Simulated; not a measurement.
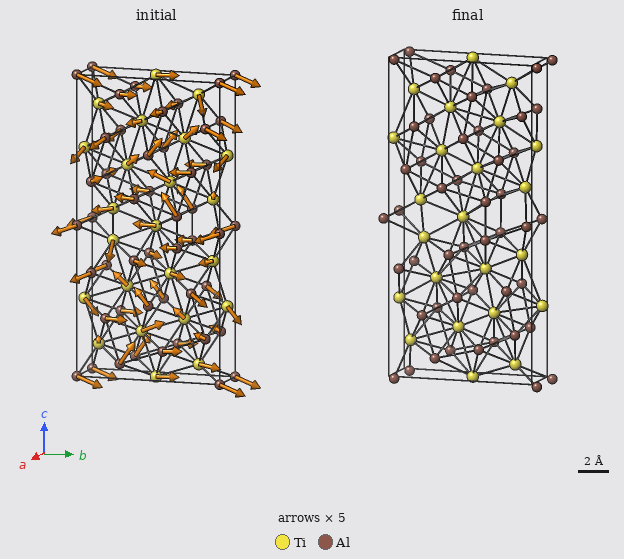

The structure of an interface cell of composition TiAl before (left) and after (right) a relaxation, at one scale. The orange arrows give the displacements (the part carried along by the change of the cell is left out), 5 times their true length.

The picture is a ball-and-stick view of the cell of the calculation, seen slightly off an axis.

Case: symmetric tilt boundary Sigma 5 (3 1 0), mirror on a plane, shift [0, 0].

These are results of an electronic-structure code, DFT PBE, scalar-relativistic, plane waves, PAW, not measurements. (plane-wave cutoff 420 eV; k-point mesh 10 × 4 × 2; occupations gaussian; smearing width 0.1 eV; no spin polarisation; cell relaxed at fixed a, b, alpha, beta, gamma; force threshold 0.02 eV/Å; at most 60 steps)

### Describe what moved and what it gained.

The run was cut off at its time limit before it had confirmed the relaxation, so the last structure need not be the relaxed one. Over 9 accepted moves (10 points after the start) the energy falls by 3.740 eV per cell of the calculation. The largest force component goes from 4.4 to 0.053 eV/Å. The pressure goes from 1.55 to −4.24 GPa. The line search rejected the trial step at point 7 of the run, counted from 0. The largest moves relative to the cell, 0.40 Å, are those of Al atoms. Largest moves by element: Al 0.40 Å, Ti 0.36 Å. Cell: a unchanged at 3.186 Å, b unchanged at 10.076 Å, c 20.452 → 21.628 Å (+5.8 %). Volume +5.8 %. Some distances before and after: Ti–Ti 3.186 → 3.723 Å, Ti–Ti 3.186 → 3.677 Å, Al–Al 3.186 → 2.710 Å, Al–Al 2.165 → 2.619 Å. The run took 63 min on 4 threads of Intel(R) Xeon(R) Processor @ 2.50GHz (Skylake/Cascade Lake), on a shared host, peak memory 4.6 GiB.
